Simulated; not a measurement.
# What a change does: single-point calculation on HfO2

System: HfO2 (P-42₁m, 6 atoms in the cell).
Method of run A: DFT PBE, scalar-relativistic, plane waves, PAW, PAW set soft_1, no spin polarisation.

The structure derives from a Materials Project entry. Text and figures count atoms from 1; the logs count them from 0 in places.

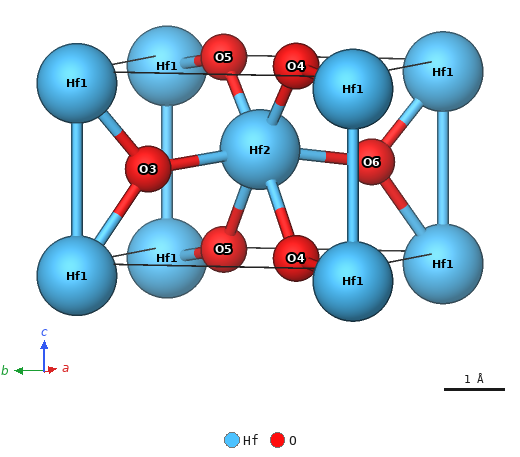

**Figure 1.** The structure (ball-and-stick view of the cell of the calculation, seen at an oblique angle; atoms are numbered from 1 in the order of the input). An atom can appear more than once, as a periodic image. Near neighbours in the periodic cell (some may lie outside the picture): Hf has 2 Hf at 3.21 Å and 6 O at 1.98 to 2.19 Å; O has 3 Hf at 1.98 to 2.19 Å.

**Input file, run A**
```yaml
crystal:
  lattice:
    - [4.8407009752, 0.0, 0.0]
    - [0.0, 4.8407009752, 0.0]
    - [0.0, 0.0, 3.2110151318]
  atoms:
    - { symbol: Hf, position: [0.0, 0.0, -0.0626951577] }
    - { symbol: Hf, position: [0.5, 0.5, 0.5626951577] }
    - { symbol: O, position: [0.1948161092, 0.8051838908, 0.4798800679] }
    - { symbol: O, position: [0.3051838908, 0.3051838908, 0.0201199321] }
    - { symbol: O, position: [0.6948161092, 0.6948161092, 0.0201199321] }
    - { symbol: O, position: [0.8051838908, 0.1948161092, 0.4798800679] }
basis:
  ecutwfc: 520.0
kpoints:
  mp_grid: { grid: [6, 6, 8] }
hamiltonian:
  xc: pbe
  pseudopotentials: { kind: paw, paw: { folder: soft_1 } }
scf:
  occupations: { method: gaussian, width: 0.05 }
output:
  forces: true
  stress: true
  eigenvalues: true
  write_density: true
  write_potential: true
  elf: true
  volumetric_format: npy
```

Command:
```bash
dft run input.yaml --threads 2 --pin off --max-ram 4096MiB --backend cpu --events-out ev --progress --plain --runs-dir out
```

Hardware: 2 threads of Arm Neoverse N1, 98 GiB of memory available, shared host.

**Output, shortened to warnings, some set-up lines, iterations and results (run A)**
```
Basis set: ecut = 520 eV, 1959 PW (Γ), exchange–correlation on 80×80×48 points (8 copies of the dense FFT grid, shifted against one another)
Symmetry: 8 space group operations
k-points: 50 of 288 (time reversal used)
Initial density: superposition of atomic densities (chi_scale 0.1, normalization cell, long waves kept (reshape's long-wave potential 0.00 eV rms))
[...]
SCF iter   1: F=—  HF=-33726.096631 eV  |F-HF|=—  |Δ(HF+E_count)|=         —  Δρ=8.54e-2  dr2=4.69e0  ethr=3.10e-3  ⟨swp⟩=5.6  Hψ=7407  notcnv=0
SCF iter   2: F=—  HF=-33725.007473 eV  |F-HF|=—  |Δ(HF+E_count)|=    1.09e0  Δρ=4.17e-2  dr2=1.25e0  ethr=3.10e-3  ⟨swp⟩=2.3  Hψ=4842  notcnv=0  defer=93
SCF iter   3: F=—  HF=-33724.744124 eV  |F-HF|=—  |Δ(HF+E_count)|=   2.63e-1  Δρ=2.28e-2  dr2=3.44e-1  ethr=1.65e-3  ⟨swp⟩=2.0  Hψ=4002  notcnv=0  defer=93
SCF iter   4: F=—  HF=-33724.596090 eV  |F-HF|=—  |Δ(HF+E_count)|=   1.48e-1  Δρ=7.95e-3  dr2=3.20e-2  ethr=4.53e-4  ⟨swp⟩=2.9  Hψ=4657  notcnv=0  defer=88
SCF iter   5: F=—  HF=-33724.621905 eV  |F-HF|=—  |Δ(HF+E_count)|=   2.58e-2  Δρ=4.34e-3  dr2=1.18e-2  ethr=4.21e-5  ⟨swp⟩=2.0  Hψ=4148  notcnv=0  defer=87
SCF iter   6: F=—  HF=-33724.618108 eV  |F-HF|=—  |Δ(HF+E_count)|=   3.80e-3  Δρ=8.97e-4  dr2=4.56e-4  ethr=1.56e-5  ⟨swp⟩=2.0  Hψ=4186  notcnv=0  defer=86
SCF iter   7: F=—  HF=-33724.619254 eV  |F-HF|=—  |Δ(HF+E_count)|=   1.15e-3  Δρ=5.38e-4  dr2=1.70e-4  ethr=5.99e-7  ⟨swp⟩=2.0  Hψ=4154  notcnv=0  defer=86
SCF iter   8: F=—  HF=-33724.619359 eV  |F-HF|=—  |Δ(HF+E_count)|=   1.05e-4  Δρ=7.57e-5  dr2=4.20e-6  ethr=2.23e-7  ⟨swp⟩=2.0  Hψ=4114  notcnv=0  defer=86
SCF iter   9: F=—  HF=-33724.619505 eV  |F-HF|=—  |Δ(HF+E_count)|=   1.46e-4  Δρ=1.89e-5  dr2=2.70e-7  ethr=5.53e-9  ⟨swp⟩=2.0  Hψ=4139  notcnv=0  defer=86
SCF iter  10: F=-33724.619505 eV  HF=-33724.619505 eV  |F-HF|=9.06e-9  |Δ(HF+E_count)|=   2.99e-7  Δρ=3.54e-6  dr2=7.55e-9  ethr=1.32e-10  ⟨swp⟩=15.0  Hψ=17959  notcnv=0
SCF 1 converged in 10 iterations: F = -33724.619505 eV  dr2 = 7.55e-9
SCF converged after 10 iterations
Free energy (F): -33724.619505 eV
Harris-Foulkes:  -33724.619505 eV  (|F-HF|=9.06e-9)
Internal energy: -33724.619505 eV  (E = F + TS)
E sigma→0 (E₀):  -33724.619505 eV
Fermi energy:    13.442770 eV
--- Per-component energies (eV) ---
  E_band       = -201.560324
  E_kinetic    = 1486.382320
  E_local      = -15537.395399  (includes V_loc(G=0)·N_el)
  E_nonlocal   = 340.204816
  E_hartree    = 7345.128172
  E_xc         = -819.168278
  E_vxc        = -874.610193  (∫ρ·V_xc dr)
  E_paw        = -16054.110316  (= ΣΔE_a)
  E_vpaw       = -306.400150  (= ΣTr[D̂ρ^β])
  E_aug_tail   = 0.001023  (compensation charges beyond the density's cutoff)
  E_ewald      = -10485.661843
  E_smearing   = -0.000000  (= −TS)
  E_closure    = 0.000000  (closes the sum)
  Σ components = -33724.619505   (vs F -33724.619505, Δ=0.00e0)
--- Forces (eV/Å), atoms counted from 1 ---
  atom   1  Hf    -0.00000000     0.00000000     1.50436258
  atom   2  Hf    -0.00000000    -0.00000000    -1.50436258
  atom   3  O      0.39993898    -0.39993898    -0.15712459
  atom   4  O     -0.39993898    -0.39993898     0.15712459
  atom   5  O      0.39993898     0.39993898     0.15712459
  atom   6  O     -0.39993898     0.39993898    -0.15712459
  max |Σ_I F_I| component: 5.55e-17 eV/Å
--- Stress (GPa, compression-positive) ---
        6.029589       0.000000       0.000000
        0.000000       6.029589      -0.000000
        0.000000      -0.000000       9.664438
  P = ⅓ Tr σ = 7.2412 GPa (72.412 kbar)
```

For run B the input was changed thus:
```diff
-  mp_grid: { grid: [6, 6, 8] }
+  mp_grid: { grid: [4, 4, 5] }
-  write_density: true
-  write_potential: true
-  elf: true
-  volumetric_format: npy
```

Predict how the results change.

The free energy of run B is 0.17 meV per atom higher, which measures how much it depends on this numerical setting. The number of SCF iterations is the same. The irreducible k-points go from 50 to 18. On the same kind of shared host run B took about 0.29 times as long.

**Output, shortened to warnings, some set-up lines, iterations and results (run B)**
```
Basis set: ecut = 520 eV, 1959 PW (Γ), exchange–correlation on 80×80×48 points (8 copies of the dense FFT grid, shifted against one another)
Symmetry: 8 space group operations
k-points: 18 of 80 (time reversal used)
Initial density: superposition of atomic densities (chi_scale 0.1, normalization cell, long waves kept (reshape's long-wave potential 0.00 eV rms))
[...]
SCF iter   1: F=—  HF=-33726.095739 eV  |F-HF|=—  |Δ(HF+E_count)|=         —  Δρ=8.54e-2  dr2=4.69e0  ethr=3.10e-3  ⟨swp⟩=5.3  Hψ=2663  notcnv=0
SCF iter   2: F=—  HF=-33725.006315 eV  |F-HF|=—  |Δ(HF+E_count)|=    1.09e0  Δρ=4.17e-2  dr2=1.25e0  ethr=3.10e-3  ⟨swp⟩=2.3  Hψ=1742  notcnv=0  defer=35
SCF iter   3: F=—  HF=-33724.743174 eV  |F-HF|=—  |Δ(HF+E_count)|=   2.63e-1  Δρ=2.28e-2  dr2=3.44e-1  ethr=1.65e-3  ⟨swp⟩=2.0  Hψ=1438  notcnv=0  defer=35
SCF iter   4: F=—  HF=-33724.595052 eV  |F-HF|=—  |Δ(HF+E_count)|=   1.48e-1  Δρ=7.96e-3  dr2=3.20e-2  ethr=4.52e-4  ⟨swp⟩=2.9  Hψ=1698  notcnv=0  defer=33
SCF iter   5: F=—  HF=-33724.620911 eV  |F-HF|=—  |Δ(HF+E_count)|=   2.59e-2  Δρ=4.35e-3  dr2=1.18e-2  ethr=4.21e-5  ⟨swp⟩=2.0  Hψ=1465  notcnv=0  defer=33
SCF iter   6: F=—  HF=-33724.617070 eV  |F-HF|=—  |Δ(HF+E_count)|=   3.84e-3  Δρ=9.07e-4  dr2=4.62e-4  ethr=1.56e-5  ⟨swp⟩=2.0  Hψ=1486  notcnv=0  defer=15
SCF iter   7: F=—  HF=-33724.618223 eV  |F-HF|=—  |Δ(HF+E_count)|=   1.15e-3  Δρ=5.39e-4  dr2=1.70e-4  ethr=6.08e-7  ⟨swp⟩=2.0  Hψ=1476  notcnv=0  defer=15
SCF iter   8: F=—  HF=-33724.618336 eV  |F-HF|=—  |Δ(HF+E_count)|=   1.13e-4  Δρ=7.58e-5  dr2=4.21e-6  ethr=2.24e-7  ⟨swp⟩=2.0  Hψ=1476  notcnv=0  defer=15
SCF iter   9: F=—  HF=-33724.618494 eV  |F-HF|=—  |Δ(HF+E_count)|=   1.58e-4  Δρ=1.90e-5  dr2=2.74e-7  ethr=5.54e-9  ⟨swp⟩=2.1  Hψ=1481  notcnv=0  defer=15
SCF iter  10: F=-33724.618494 eV  HF=-33724.618494 eV  |F-HF|=9.19e-9  |Δ(HF+E_count)|=   3.03e-7  Δρ=3.57e-6  dr2=7.60e-9  ethr=1.32e-10  ⟨swp⟩=10.3  Hψ=4004  notcnv=0
SCF 1 converged in 10 iterations: F = -33724.618494 eV  dr2 = 7.60e-9
SCF converged after 10 iterations
Free energy (F): -33724.618494 eV
Harris-Foulkes:  -33724.618494 eV  (|F-HF|=9.19e-9)
Internal energy: -33724.618494 eV  (E = F + TS)
E sigma→0 (E₀):  -33724.618494 eV
Fermi energy:    13.442984 eV
--- Per-component energies (eV) ---
  E_band       = -201.549435
  E_kinetic    = 1486.383539
  E_local      = -15537.407384  (includes V_loc(G=0)·N_el)
  E_nonlocal   = 340.208714
  E_hartree    = 7345.137342
  E_xc         = -819.166954
  E_vxc        = -874.608591  (∫ρ·V_xc dr)
  E_paw        = -16054.112929  (= ΣΔE_a)
  E_vpaw       = -306.402220  (= ΣTr[D̂ρ^β])
  E_aug_tail   = 0.001023  (compensation charges beyond the density's cutoff)
  E_ewald      = -10485.661843
  E_smearing   = -0.000000  (= −TS)
  E_closure    = 0.000000  (closes the sum)
  Σ components = -33724.618494   (vs F -33724.618494, Δ=0.00e0)
--- Forces (eV/Å), atoms counted from 1 ---
  atom   1  Hf    -0.00000000     0.00000000     1.50242657
  atom   2  Hf    -0.00000000    -0.00000000    -1.50242657
  atom   3  O      0.39967672    -0.39967672    -0.15585657
  atom   4  O     -0.39967672    -0.39967672     0.15585657
  atom   5  O      0.39967672     0.39967672     0.15585657
  atom   6  O     -0.39967672     0.39967672    -0.15585657
  max |Σ_I F_I| component: 1.67e-16 eV/Å
--- Stress (GPa, compression-positive) ---
        6.021832       0.000000       0.000000
        0.000000       6.021832      -0.000000
        0.000000      -0.000000       9.689889
  P = ⅓ Tr σ = 7.2445 GPa (72.445 kbar)
```

**The two runs side by side**

| quantity | run A | run B |
| --- | --- | --- |
| outcome | converged | converged |
| free energy per atom (eV) | −5620.7699 | −5620.7697 |
| gap on the mesh (eV) | 4.24 | 4.24 |
| pressure (GPa) | 7.24 | 7.24 |
| largest force (eV/Å) | 1.504 | 1.502 |
| SCF iterations | 10 | 10 |
| irreducible k-points | 50 | 18 |
| plane waves at Γ | 1959 | 1959 |
| wall time (shared host) | 32 s | 9.4 s |

For both runs: Spin–orbit coupling is left out, which matters for Hf. For run A: The cell is under a pressure of 7.2 GPa at this level, so it is not at its volume of zero pressure. For run B: These settings are looser than, or depart from, a standard set-up, so the numbers are not reference values for this system. The mesh needn't hold the band edges, so the true gap of this method can differ.
